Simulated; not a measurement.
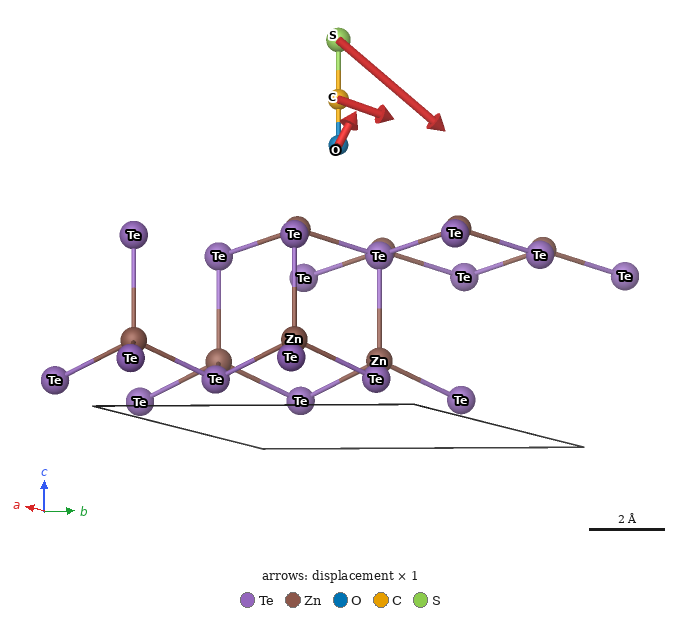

A constrained relaxation of a slab of composition Zn8Te8CSO (cut from the F-43m phase). The starting structure is drawn; red arrows show the displacements, at their true length.

The picture is a ball-and-stick view of the cell of the calculation, outlined in the plane, without the vacuum (origin shifted), seen from a free direction.

Case: 1 COS a cell, inverted, over a bridge Zn-Te site. The slab is the (1 1 1) face of ZnTe with COS on it. 8 atoms are held fixed.

Level of theory: DFT PBE+D3(BJ), scalar-relativistic, plane waves, PAW. Settings: plane-wave cutoff 420 eV; k-point mesh 2 × 2 × 1; occupations gaussian; smearing width 0.05 eV; no spin polarisation; dipole correction; atoms relaxed in a fixed cell; force threshold 0.04 eV/Å; at most 100 steps.

Question: Which element moves most?

Answer: Sulfur: up to 3.96 Å, against 1.76 Å for carbon.

Question: What happened in the run?

Answer: The largest move is that of the S atom, 3.96 Å at 55° to the normal (−c side). By element the largest moves are S 3.96 Å, C 1.76 Å, O 1.11 Å, Te 0.07 Å, Zn 0.05 Å. The lattice vectors keep their values. Among the contacts that change: C–O 1.237 → 1.168 Å, Te–Zn 2.851 → 2.787 Å, C–S 1.611 → 1.568 Å, Te–Zn 2.851 → 2.870 Å. Among the angles between lasting bonds that change: Zn–Te–Zn 101.9° → 104.5°, Zn–Te–Zn 115.9° → 113.5°, Zn–Te–Zn 115.9° → 118.0°. Over 31 accepted moves (33 points after the start) the energy falls by 0.519 eV per cell of the calculation. Largest force component: 5.2 eV/Å at the start, 0.014 eV/Å at the end. 2 steps only repeated the SCF at the same geometry. The run may lie on a higher electronic state than the lowest, so the end point isn't shown to be the ground-state structure.

The PBE+D3(BJ) relaxation behind this (19 atoms in its input) took 7.4 min (wall time) on 4 threads of Arm Neoverse V2, with a peak memory of 3.6 GiB. Launch command: `dft run input.yaml --threads 4 --pin off --max-ram 10240MiB --backend cpu --events-out ev --progress --plain --runs-dir out`. The host was shared with other jobs. The program was a development build.
